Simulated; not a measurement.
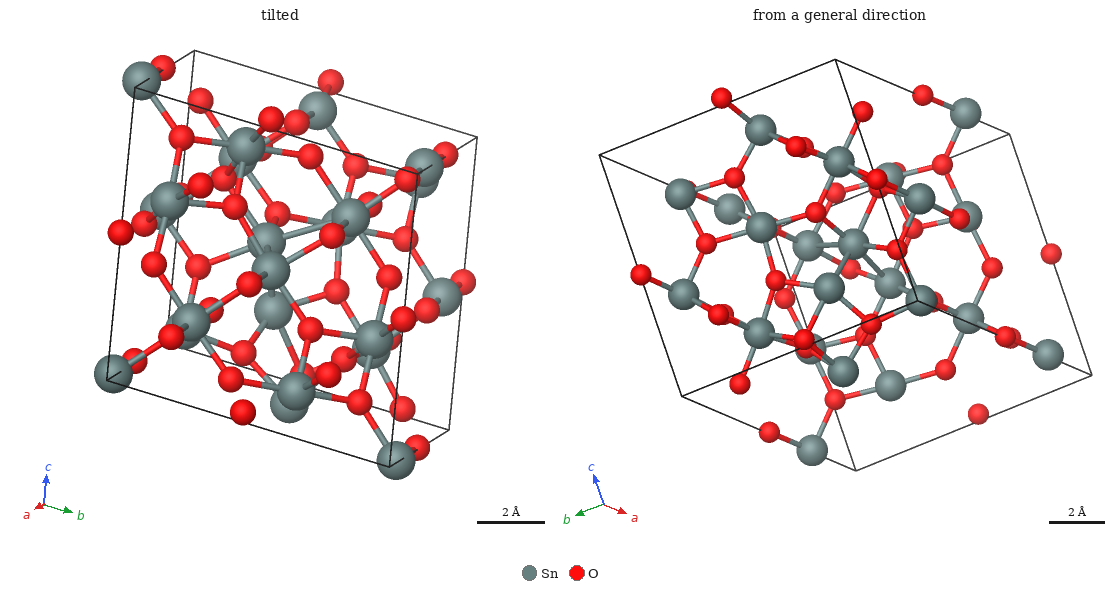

We look at a ball-and-stick model of the crystal slightly off an axis and from a general direction. The wireframe shows the supercell. The host is SnO$_{2}$, in a cell of 48 sites, and the cell carries a charge of -1.

Describe the defect.

Tin on an oxygen site (an antisite). It is bonded to three Sn and three O (about 2.6 to 2.8 Å to Sn, 2.2 to 2.3 Å to O).

Theory: DFT PBE, scalar-relativistic, plane waves, PAW. Numerical settings: cutoff 420 eV, 2×2×2 k-mesh, Gaussian smearing of 0.01 eV, collinear spins.

Is a magnetic moment found?

No net moment in this solution.

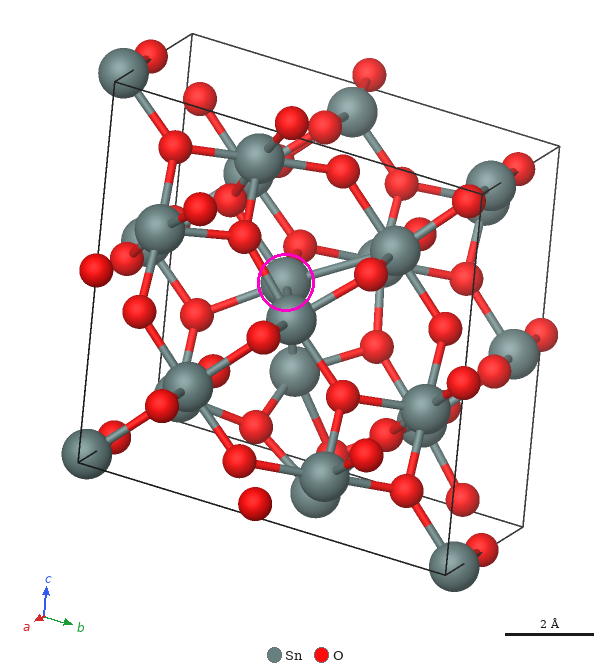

The same cell with a ring at the defect's site.

The atoms were relaxed in the host's cell with the program, DFT PBE, scalar-relativistic, plane waves, PAW.

Timing: the PBE relaxation behind this (48 atoms in its input) took 3 min of wall time on 4 threads (processor not recorded). Command: `dft run input.yaml --threads 4 --pin off --max-ram 6144MiB --backend cpu --events-out ev --progress --plain --runs-dir out`. The program was a development build.
